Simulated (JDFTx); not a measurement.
**Run report: Ge, band-structure run**

Ge (2 atoms in the cell), computed with Kohn-Sham DFT of a periodic cell, r2SCAN, SG15-PBE-1.2, no spin polarisation (JDFTx 1.7.0 (patched build)).

The structure derives from a Materials Project entry.

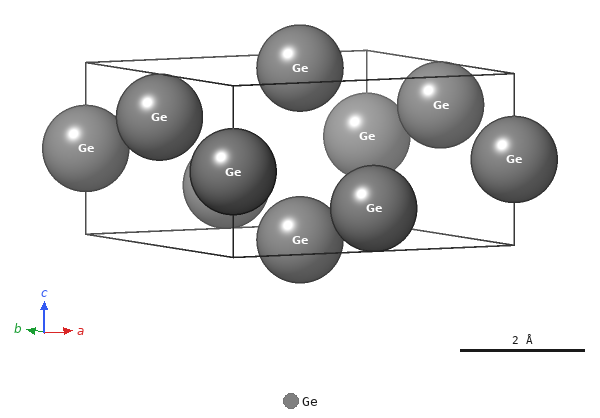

*The structure as given in the input (spheres-only view of the cell 2 times as large as that of the calculation, set on its symmetry axes, seen at an oblique angle).*

**Input file**
```
lattice \
   -4.8650804796     4.8650804796     4.8650804796 \
    4.8650804796    -4.8650804796     4.8650804796 \
    2.6407271787     2.6407271787    -2.6407271787
coords-type Lattice
ion Ge     0.5000000000     0.5000000000     0.0000000000 1
ion Ge     0.2500000000     0.7500000000     0.5000000000 1

ion-species pseudo/Ge.upf
elec-cutoff 40 320
elec-ex-corr mgga-x-r2scan mgga-c-r2scan
elec-smearing Fermi 0.0018374661
elec-n-bands 21
electronic-minimize nIterations 30 energyDiffThreshold 1e-06
davidson-band-ratio 1.3
forces-output-coords Cartesian
include path.kpoints
symmetries none
fix-electron-density run.$VAR

dump-name bands.$VAR
dump End Ecomponents EigStats BandEigs Kpoints Forces
```

**File path.kpoints**
```
kpoint +0.0000000000 +0.0000000000 +0.0000000000 0.020000000000
kpoint +0.0000000000 +0.0000000000 +0.1250000000 0.020000000000
kpoint +0.0000000000 +0.0000000000 +0.2500000000 0.020000000000
kpoint +0.0000000000 +0.0000000000 +0.3750000000 0.020000000000
kpoint +0.0000000000 +0.0000000000 +0.5000000000 0.020000000000
kpoint -0.1250000000 +0.1250000000 +0.5000000000 0.020000000000
kpoint -0.2500000000 +0.2500000000 +0.5000000000 0.020000000000
kpoint -0.3750000000 +0.3750000000 +0.5000000000 0.020000000000
kpoint -0.5000000000 +0.5000000000 +0.5000000000 0.020000000000
kpoint -0.4285714286 +0.4285714286 +0.4285714286 0.020000000000
kpoint -0.3571428571 +0.3571428571 +0.3571428571 0.020000000000
kpoint -0.2857142857 +0.2857142857 +0.2857142857 0.020000000000
kpoint -0.2142857143 +0.2142857143 +0.2142857143 0.020000000000
kpoint -0.1428571429 +0.1428571429 +0.1428571429 0.020000000000
kpoint -0.0714285714 +0.0714285714 +0.0714285714 0.020000000000
kpoint +0.0000000000 +0.0000000000 +0.0000000000 0.020000000000
kpoint +0.0404569765 +0.0404569765 -0.0404569765 0.020000000000
kpoint +0.0809139530 +0.0809139530 -0.0809139530 0.020000000000
kpoint +0.1213709295 +0.1213709295 -0.1213709295 0.020000000000
kpoint +0.1618279060 +0.1618279060 -0.1618279060 0.020000000000
kpoint +0.2022848825 +0.2022848825 -0.2022848825 0.020000000000
kpoint +0.2427418590 +0.2427418590 -0.2427418590 0.020000000000
kpoint +0.2831988355 +0.2831988355 -0.2831988355 0.020000000000
kpoint +0.3236558120 +0.3236558120 -0.3236558120 0.020000000000
kpoint +0.3089246496 +0.3089246496 -0.2089246496 0.020000000000
kpoint +0.2941934872 +0.2941934872 -0.0941934872 0.020000000000
kpoint +0.2794623248 +0.2794623248 +0.0205376752 0.020000000000
kpoint +0.2647311624 +0.2647311624 +0.1352688376 0.020000000000
kpoint +0.2500000000 +0.2500000000 +0.2500000000 0.020000000000
kpoint +0.1666666667 +0.3333333333 +0.1666666667 0.020000000000
kpoint +0.0833333333 +0.4166666667 +0.0833333333 0.020000000000
kpoint +0.0000000000 +0.5000000000 +0.0000000000 0.020000000000
kpoint -0.0809139530 +0.5440860470 +0.0809139530 0.020000000000
kpoint -0.1618279060 +0.5881720940 +0.1618279060 0.020000000000
kpoint -0.2427418590 +0.6322581410 +0.2427418590 0.020000000000
kpoint -0.3236558120 +0.6763441880 +0.3236558120 0.020000000000
kpoint -0.3589246496 +0.6410753504 +0.3589246496 0.020000000000
kpoint -0.3941934872 +0.6058065128 +0.3941934872 0.020000000000
kpoint -0.4294623248 +0.5705376752 +0.4294623248 0.020000000000
kpoint -0.4647311624 +0.5352688376 +0.4647311624 0.020000000000
kpoint -0.5000000000 +0.5000000000 +0.5000000000 0.020000000000
kpoint +0.0000000000 +0.0000000000 +0.5000000000 0.020000000000
kpoint +0.0312500000 +0.0312500000 +0.4687500000 0.020000000000
kpoint +0.0625000000 +0.0625000000 +0.4375000000 0.020000000000
kpoint +0.0937500000 +0.0937500000 +0.4062500000 0.020000000000
kpoint +0.1250000000 +0.1250000000 +0.3750000000 0.020000000000
kpoint +0.1562500000 +0.1562500000 +0.3437500000 0.020000000000
kpoint +0.1875000000 +0.1875000000 +0.3125000000 0.020000000000
kpoint +0.2187500000 +0.2187500000 +0.2812500000 0.020000000000
kpoint +0.2500000000 +0.2500000000 +0.2500000000 0.020000000000
```

Hardware: 1 thread of Intel Xeon (Granite Rapids), 16 GiB of memory available, shared host.

Launch command:
```bash
jdftx -c 1 -i bands.in -o bands.out
```

**Output**
```
*************** JDFTx 1.7.0 (patched build) ***************

Input parsed successfully to the following command list (including defaults):
[... the input with its defaults ...]

---------- Initializing the Grid ----------
R =
[     -4.86508      4.86508      4.86508  ]
[      4.86508     -4.86508      4.86508  ]
[      2.64073      2.64073     -2.64073  ]
unit cell volume = 250.014
G =
[  -3.95e-19   0.645743    1.18967  ]
[   0.645743  -3.95e-19    1.18967  ]
[   0.645743   0.645743 -3.30937e-18  ]
Minimum fftbox size, Smin = [  60  60  60  ]
Chosen fftbox size, S = [  60  60  60  ]

---------- Initializing tighter grid for wavefunction operations ----------
R =
[     -4.86508      4.86508      4.86508  ]
[      4.86508     -4.86508      4.86508  ]
[      2.64073      2.64073     -2.64073  ]
unit cell volume = 250.014
G =
[  -3.95e-19   0.645743    1.18967  ]
[   0.645743  -3.95e-19    1.18967  ]
[   0.645743   0.645743 -3.30937e-18  ]
Minimum fftbox size, Smin = [  44  44  44  ]
Chosen fftbox size, S = [  48  48  48  ]

---------- Exchange Correlation functional ----------
Initialized LibXC exchange functional 'Re-regularized SCAN exchange by Furness et al'
Initialized LibXC correlation functional 'Re-regularized SCAN correlation by Furness et al'

---------- Setting up pseudopotentials ----------
Width of ionic core gaussian charges (only for fluid interactions / plotting) set to 0

Reading pseudopotential file 'pseudo/Ge.upf':
  'Ge' pseudopotential, 'PBE' functional
  Generated using ONCVPSP code by D. R. Hamann
  14 valence electrons, 0 orbitals, 6 projectors, 602 radial grid points, with lMax = 2
  Core radius for overlap checks: 2.38 bohrs.

Initialized 1 species with 2 total atoms.

Folded 50 k-points by 1x1x1 to 50 k-points.

---------- Setting up k-points, bands, fillings ----------
No reducable k-points.
Computing the number of bands and number of electrons
Calculating initial fillings.
nElectrons:  28.000000   nBands: 21   nStates: 50

----- Setting up reduced wavefunction bases (one per k-point) -----
average nbasis = 3020.040 , ideal nbasis = 3020.978

---------- Setting up ewald sum ----------
Optimum gaussian width for ewald sums = 2.219675 bohr.
Real space sum over 1859 unit cells with max indices [  6  6  5  ]
Reciprocal space sum over 3375 terms with max indices [  7  7  7  ]

---------- Allocating electronic variables ----------
Reading n from file 'run.n' ... done
Reading tau from file 'run.tau' ... done
Initializing wave functions:  (No orbitals for LCAO)  bandwidth-limited random numbers

----------- Band structure minimization -------------
Minimization will be done independently for each quantum number.

---- Minimization of quantum number:     0  [ +0.0000000 +0.0000000 +0.0000000 ]  0.040000000 ----
BandDavidson: Iter:   0  Eband: +0.871291500694289
BandDavidson: Iter:   1  Eband: +0.534668284935904  dEband: -3.366232e-01
BandDavidson: Iter:   2  Eband: +0.260497768442045  dEband: -2.741705e-01
BandDavidson: Iter:   3  Eband: +0.161876212781618  dEband: -9.862156e-02
[... 790 lines of inner loops ...]
BandDavidson: Iter:  10  Eband: +0.105856576937649  dEband: -1.622211e-06
BandDavidson: Iter:  11  Eband: +0.105856247812716  dEband: -3.291249e-07
BandDavidson: Converged (dEband<1.000000e-06)
	FillingsUpdate:  mu: +0.510693631  nElectrons: 28.000000
WARNING: these k-points are no uniform mesh, so that mu and the fillings of partly filled bands are only those of these points: take mu from the calculation that made the density or potential.

Dumping 'bands.eigStats' ...
	eMin: -0.391547 at state 15 ( [ +0.000000 +0.000000 +0.000000 ] spin 0 )
	HOMO: +0.498695 at state 2 ( [ +0.000000 +0.000000 +0.250000 ] spin 0 )
	mu  : +0.510694
	LUMO: +0.511602 at state 45 ( [ +0.125000 +0.125000 +0.375000 ] spin 0 )
	eMax: +1.173161 at state 40 ( [ +0.500000 +0.500000 +0.500000 ] spin 0 )
	HOMO-LUMO gap: +0.012907
	Optical gap  : +0.047433 at state 19 ( [ +0.161828 +0.161828 -0.161828 ] spin 0 )
Done!
```

**Summary**

| quantity | value |
| --- | --- |
| outcome | converged |
| space group (tolerance 0.01 Å) | I4₁/amd (141) |
| electrons treated | 28 |
| Fermi energy of the self-consistent step | 13.882 eV |
| gap on the band path | 0.00 eV |
| wall time | 2.6 min |
| peak memory | 0.12 GiB |

The settings depart from the standard set-up of this series, which can bear on the numbers. Points of doubt noted for this run: coarse mesh; metagga forces on grid.
